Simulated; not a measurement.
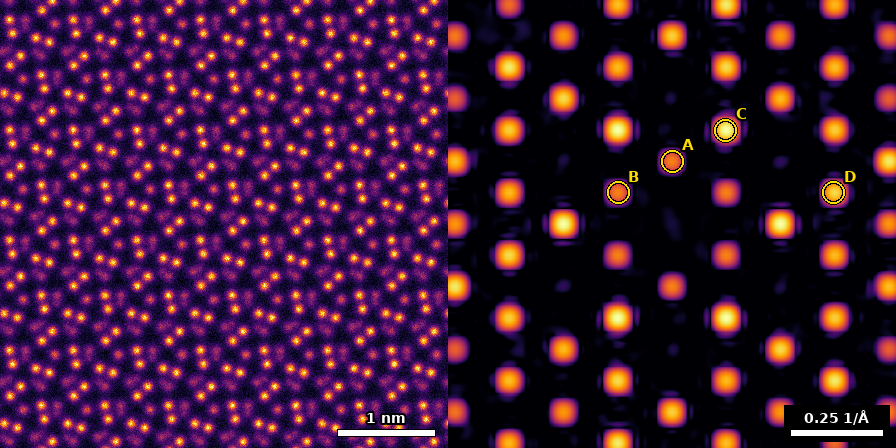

iDPC-like image of a crystal. Simulated as the projected potential of neutral atoms (B = 0.8 Å²) blurred by a 0.50 Å probe, the thin-sample limit of integrated differential phase contrast. The display is stretched by a gamma of 0.8; percentages refer to the linear signal. Shot noise was added.

The right panel is the modulus of the image's Fourier transform on a logarithmic scale.

Q: Which lattice spacings do the marked spots stand for, and what angle do A and B enclose?

A: 5.8 Å, B: 5.8 Å, C: 3.3 Å, D: 2.2 Å; A and B enclose about 60°.

The crystal is Hg3S2F2 (I2_13, No. 199) along [111]; the spots are (1 0 -1), (0 1 -1), (2 -1 -1) and (2 -3 1). Atomic positions: the geometry relaxed with DFT, PAW plane waves, r2scan.

The run behind this (14 atoms in its input) needed 6.7 min of wall time on 2 threads of Arm Neoverse V1. The host was shared, and the program was a development build.
